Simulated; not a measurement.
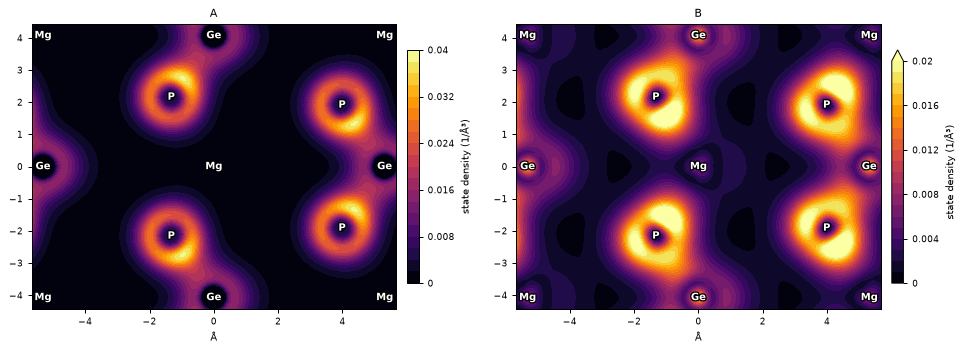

MgGeP₂: densities of the states in two energy windows, on the (11̄0) plane of the conventional cell.

Space group I-42d. The cell comes from a database of computed structures, not from a measurement.

Level of theory: DFT PBE, scalar-relativistic, plane waves, PAW.

In a PAW calculation such maps are meaningful between the atoms, not at the nuclei.

```xyz
16
Lattice="0.0000 -5.7593 0.0000 5.7593 0.0000 0.0000 0.0000 0.0000 10.6241" Properties=species:S:1:pos:R:3 pbc="T T T"
Mg    0.0000   -2.8796    2.6560
Mg    2.8796    0.0000    7.9680
Mg    2.8796   -2.8796    0.0000
Mg    0.0000    0.0000    5.3120
Ge    2.8796    0.0000    2.6560
Ge    0.0000   -2.8796    7.9680
Ge    0.0000    0.0000    0.0000
Ge    2.8796   -2.8796    5.3120
P     1.6151   -1.4398    3.9840
P     4.4948   -4.3195    9.2961
P     4.1442   -4.3195    3.9840
P     1.2645   -1.4398    9.2961
P     1.4398   -4.4948    1.3280
P     4.3195   -1.6151    6.6400
P     4.3195   -1.2645    1.3280
P     1.4398   -4.1442    6.6400
```

Question: Match the panels to the energy ranges (zero at the valence-band maximum): −12.5 to −9.3 eV and −4.4 to 0.0 eV.

Answer: Panel A: −12.5 to −9.3 eV, a separate group of bands, mainly P 3s (60 %), Ge 4s (20 %) and Ge 4p (15 %).
Panel B: −4.4 to 0.0 eV, the whole upper valence band, mainly P 3p (75 %) and Ge 4p (15 %).
The characters are Löwdin shares on a minimal set of atomic orbitals.

Cost of the run: 43 s on 2 threads of Arm Neoverse N1, with other jobs on the host, peak memory 0.69 GiB.
